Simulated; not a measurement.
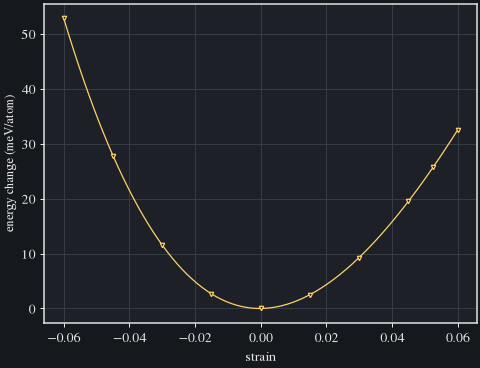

The plot gives the computed energy change against strain.

Calculation: homogeneous strain of a crystal along one Voigt pattern with engineering shear, fractional coordinates fixed, by plane-wave density functional theory with PAW datasets, free energies less that of the undisturbed cell, pressure positive in compression; scalar-relativistic. Level: r2SCAN, no spin polarisation.

Question: For which of these solids was it computed?
A. Mo, P6/mmm (No. 191), 16.6 Å³/atom, strain pattern [1, 1, 0, 0, 0, 0]
B. CaF₂, Pmc2_1 (No. 26), 14.1 Å³/atom, strain pattern [0, 0, 0, 1, 0, 0]
C. SnSe, Fm-3m (No. 225), 27.3 Å³/atom, strain pattern [1, 0, 0, 0, 0, 0]

Answer: C, SnSe: energy change from 0.00 meV/atom to 52.85 meV/atom. The others give: Mo, energy change from 0 meV/atom to 847 meV/atom; CaF₂, energy change from 0.00 meV/atom to 23.21 meV/atom.

For Mo, limits of the calculation: reference crystal is not relaxed.

For SnSe, limits of the calculation: reference crystal is not relaxed.

Run times: 25 of the runs behind this (r2SCAN single point) needed 7.8 to 40 s of wall time each (median 14 s), on one thread of various AMD EPYC and Intel Xeon processors. The hosts were shared, and the program was a development build.
